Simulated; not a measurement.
**Two runs on BaSi**

System: BaSi (Cmcm, 4 atoms in the cell).
Method of run 1: DFT PBE, scalar-relativistic, plane waves, PAW, no spin polarisation.

The structure derives from an entry of the Crystallography Open Database. Text and figures count atoms from 1; the logs count them from 0 in places.

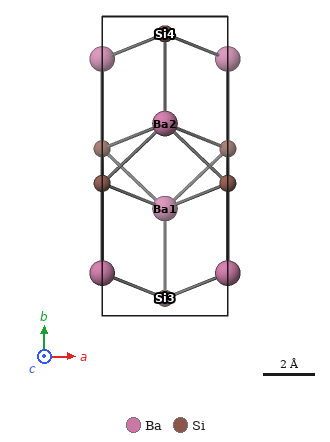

**Figure 1.** The input geometry (ball-and-stick view of the cell 2 times as large as that of the calculation, set on its symmetry axes, along the c axis; atoms are numbered from 1 in the order of the input). Near neighbours in the crystal (not all of them lie inside the picture): Ba has 7 Si at 3.34 to 3.54 Å; Si has 7 Ba at 3.34 to 3.54 Å and 2 Si at 2.43 Å.

### Input file, run 1
```yaml
crystal:
  lattice:
    - [2.4755, -5.8935, 0.0]
    - [2.4755, 5.8935, 0.0]
    - [0.0, 0.0, 4.019]
  atoms:
    - { symbol: Ba, position: [0.142, 0.858, 0.25] }
    - { symbol: Ba, position: [0.858, 0.142, 0.75] }
    - { symbol: Si, position: [0.442, 0.558, 0.25] }
    - { symbol: Si, position: [0.558, 0.442, 0.75] }
basis:
  ecutwfc: 420
kpoints:
  mp_grid: { grid: [10, 10, 10] }
hamiltonian:
  xc: pbe
scf:
  occupations: { method: gaussian, width: 0.1 }
output:
  forces: true
  stress: true
  eigenvalues: true
  populations: true
```

Command:
```bash
dft run input.yaml --threads 1 --pin off --max-ram 2560MiB --backend cpu --events-out ev --progress --plain --runs-dir out
```

Hardware: 1 thread of Arm Neoverse V2, 24 GiB of memory available, shared host.

### Output, shortened to warnings, some set-up lines, iterations and results (run 1)
```
Basis set: ecut = 420 eV, 2311 PW (Γ), exchange–correlation on 90×90×54 points (8 copies of the dense FFT grid, shifted against one another)
Symmetry: 8 space group operations
k-points: 186 of 1000
Initial density: superposition of atomic densities (neutral atoms: chi_scale 0, normalization atom), corrected by the library's trained network
[...]
SCF iter   1: F=—  HF=-13172.418972 eV  |F-HF|=—  |Δ(HF+E_count)|=         —  Δρ=1.93e-3  dr2=7.15e-3  ethr=1.77e-3  ⟨swp⟩=6.7  Hψ=19956  notcnv=0
SCF iter   2: F=—  HF=-13172.418077 eV  |F-HF|=—  |Δ(HF+E_count)|=   8.95e-4  Δρ=1.22e-3  dr2=3.13e-3  ethr=2.55e-5  ⟨swp⟩=2.2  Hψ=6369  notcnv=0
SCF iter   3: F=—  HF=-13172.418123 eV  |F-HF|=—  |Δ(HF+E_count)|=   4.66e-5  Δρ=2.96e-4  dr2=2.57e-4  ethr=1.12e-5  ⟨swp⟩=2.2  Hψ=5382  notcnv=0
SCF iter   4: F=—  HF=-13172.418080 eV  |F-HF|=—  |Δ(HF+E_count)|=   4.33e-5  Δρ=1.41e-4  dr2=6.87e-5  ethr=9.20e-7  ⟨swp⟩=2.1  Hψ=5317  notcnv=0
SCF iter   5: F=—  HF=-13172.418078 eV  |F-HF|=—  |Δ(HF+E_count)|=   1.60e-6  Δρ=2.63e-5  dr2=3.13e-6  ethr=2.45e-7  ⟨swp⟩=2.1  Hψ=5225  notcnv=0
SCF iter   6: F=—  HF=-13172.418078 eV  |F-HF|=—  |Δ(HF+E_count)|=   2.24e-7  Δρ=6.80e-6  dr2=1.87e-7  ethr=1.12e-8  ⟨swp⟩=2.3  Hψ=5672  notcnv=0
SCF iter   7: F=-13172.418078 eV  HF=-13172.418078 eV  |F-HF|=5.52e-9  |Δ(HF+E_count)|=   4.43e-9  Δρ=2.01e-6  dr2=1.39e-8  ethr=3.57e-10  ⟨swp⟩=5.4  Hψ=15905  notcnv=0
SCF 1 converged in 7 iterations: F = -13172.418078 eV  dr2 = 1.39e-8
SCF converged after 7 iterations
Free energy (F): -13172.418078 eV
Harris-Foulkes:  -13172.418078 eV  (|F-HF|=5.52e-9)
Internal energy: -13172.411798 eV  (E = F + TS)
E sigma→0 (E₀):  -13172.414938 eV
Entropy (-TS):   -0.006280 eV (-1.570 meV/atom)
Fermi energy:    9.062999 eV
--- Per-component energies (eV) ---
  E_band       = -59.347004
  E_kinetic    = 420.659297
  E_local      = -562.805852  (includes V_loc(G=0)·N_el)
  E_nonlocal   = 166.346983
  E_hartree    = 180.183850
  E_xc         = -448.474078
  E_vxc        = -367.542811  (∫ρ·V_xc dr)
  E_paw        = -11477.159653  (= ΣΔE_a)
  E_vpaw       = -76.371485  (= ΣTr[D̂ρ^β])
  E_aug_tail   = 0.000009  (compensation charges beyond the density's cutoff)
  E_ewald      = -1451.162355
  E_smearing   = -0.006280  (= −TS)
  E_closure    = -0.000000  (closes the sum)
  Σ components = -13172.418078   (vs F -13172.418078, Δ=0.00e0)
--- Forces (eV/Å), atoms counted from 1 ---
  atom   1  Ba     0.00000000    -0.06532216     0.00000000
  atom   2  Ba    -0.00000000     0.06532216     0.00000000
  atom   3  Si    -0.00000000     0.12669571     0.00000000
  atom   4  Si     0.00000000    -0.12669571     0.00000000
  max |Σ_I F_I| component: 2.78e-17 eV/Å
--- Stress (GPa, compression-positive) ---
        2.536965      -0.000000       0.000000
       -0.000000       2.877871       0.000000
        0.000000       0.000000       3.510171
  P = ⅓ Tr σ = 2.9750 GPa (29.750 kbar)
--- Löwdin populations: 4 sites ---
  site symbol       q [e]
     0     Ba      8.4142
     1     Ba      8.4142
     2     Si      5.0667
     3     Si      5.0667
  spilling = 0.037077 (of n_electrons = 28.000000)
```

The input of run 2 differs as follows (lines with − go, lines with + come):
```diff
+  ecutrho_ratio: 2
+  max_iter: 100
-  populations: true
```

What does this change do to the results?

The free energy of run 2 is 0.01 meV per atom lower, which comes mainly from the change of cutoff or grids; a solver setting shouldn't move a converged energy. The number of SCF iterations is the same.

### Output, shortened to warnings, some set-up lines, iterations and results (run 2)
```
Warning: basis.ecutrho_ratio = 2 (ecutrho = 840 eV) is below the records' recommended 1680 eV
Basis set: ecut = 420 eV, 2311 PW (Γ), exchange–correlation on 80×80×48 points (8 copies of the dense FFT grid, shifted against one another)
Symmetry: 8 space group operations
k-points: 186 of 1000
Initial density: superposition of atomic densities (neutral atoms: chi_scale 0, normalization atom), corrected by the library's trained network
[...]
SCF iter   1: F=—  HF=-13172.418924 eV  |F-HF|=—  |Δ(HF+E_count)|=         —  Δρ=1.92e-3  dr2=7.11e-3  ethr=1.77e-3  ⟨swp⟩=6.7  Hψ=19906  notcnv=0
SCF iter   2: F=—  HF=-13172.418035 eV  |F-HF|=—  |Δ(HF+E_count)|=   8.89e-4  Δρ=1.22e-3  dr2=3.13e-3  ethr=2.54e-5  ⟨swp⟩=2.2  Hψ=6295  notcnv=0
SCF iter   3: F=—  HF=-13172.418079 eV  |F-HF|=—  |Δ(HF+E_count)|=   4.40e-5  Δρ=3.01e-4  dr2=2.67e-4  ethr=1.12e-5  ⟨swp⟩=2.2  Hψ=5405  notcnv=0
SCF iter   4: F=—  HF=-13172.418033 eV  |F-HF|=—  |Δ(HF+E_count)|=   4.56e-5  Δρ=1.44e-4  dr2=7.17e-5  ethr=9.52e-7  ⟨swp⟩=2.1  Hψ=5298  notcnv=0
SCF iter   5: F=—  HF=-13172.418108 eV  |F-HF|=—  |Δ(HF+E_count)|=   7.41e-5  Δρ=2.64e-5  dr2=3.12e-6  ethr=2.56e-7  ⟨swp⟩=2.2  Hψ=5248  notcnv=0
SCF iter   6: F=—  HF=-13172.418107 eV  |F-HF|=—  |Δ(HF+E_count)|=   2.03e-7  Δρ=7.22e-6  dr2=2.25e-7  ethr=1.11e-8  ⟨swp⟩=2.3  Hψ=5668  notcnv=0
SCF iter   7: F=-13172.418107 eV  HF=-13172.418107 eV  |F-HF|=3.42e-9  |Δ(HF+E_count)|=   3.45e-9  Δρ=1.90e-6  dr2=1.13e-8  ethr=3.57e-10  ⟨swp⟩=5.4  Hψ=15973  notcnv=0
SCF 1 converged in 7 iterations: F = -13172.418107 eV  dr2 = 1.13e-8
SCF converged after 7 iterations
Free energy (F): -13172.418107 eV
Harris-Foulkes:  -13172.418107 eV  (|F-HF|=3.42e-9)
Internal energy: -13172.411828 eV  (E = F + TS)
E sigma→0 (E₀):  -13172.414967 eV
Entropy (-TS):   -0.006280 eV (-1.570 meV/atom)
Fermi energy:    9.063000 eV
--- Per-component energies (eV) ---
  E_band       = -59.346915
  E_kinetic    = 420.659117
  E_local      = -562.805284  (includes V_loc(G=0)·N_el)
  E_nonlocal   = 166.346746
  E_hartree    = 180.183776
  E_xc         = -448.474110
  E_vxc        = -367.542694  (∫ρ·V_xc dr)
  E_paw        = -11477.159724  (= ΣΔE_a)
  E_vpaw       = -76.371577  (= ΣTr[D̂ρ^β])
  E_aug_tail   = 0.000006  (compensation charges beyond the density's cutoff)
  E_ewald      = -1451.162355
  E_smearing   = -0.006280  (= −TS)
  E_closure    = -0.000000  (closes the sum)
  Σ components = -13172.418107   (vs F -13172.418107, Δ=0.00e0)
--- Forces (eV/Å), atoms counted from 1 ---
  atom   1  Ba     0.00000000    -0.06532015     0.00000000
  atom   2  Ba    -0.00000000     0.06532015     0.00000000
  atom   3  Si    -0.00000000     0.12669044     0.00000000
  atom   4  Si     0.00000000    -0.12669044     0.00000000
  max |Σ_I F_I| component: 2.78e-17 eV/Å
--- Stress (GPa, compression-positive) ---
        2.536817      -0.000000       0.000000
       -0.000000       2.877827       0.000000
        0.000000       0.000000       3.510141
  P = ⅓ Tr σ = 2.9749 GPa (29.749 kbar)
settings of this run that can trade accuracy for cost: basis.ecutrho_ratio < 4. Do not mix this run's numbers with those of runs without the same settings; the input reference describes each key
```

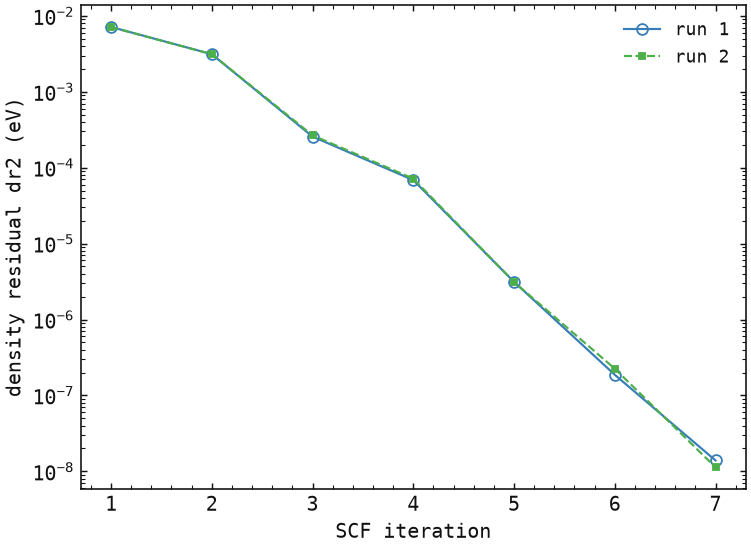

**Figure 2.** Convergence of the two runs: density residual dr2 against the SCF iteration. Run 1 takes 7 iterations in all, and run 2 takes 7.

### The two runs side by side

```csv
quantity,run 1,run 2
outcome,converged,converged
free energy per atom (eV),−3293.1045,−3293.1045
"energy per atom, smearing taken to zero (eV)",−3293.1037,−3293.1037
gap on the mesh (eV),0.00,0.00
pressure (GPa),2.98,2.97
largest force (eV/Å),0.127,0.127
SCF iterations,7,7
irreducible k-points,186,186
plane waves at Γ,2311,2311
wall time (shared host),23 s,31 s
```

For run 2: This input holds a deliberate fault: a density cutoff below the usual four times the waves' (`basis.ecutrho_ratio`). It hardly changed the energy here: the run converged to that of the sound run within 1 meV per atom. Warnings: the cutoff is below the recommended one.
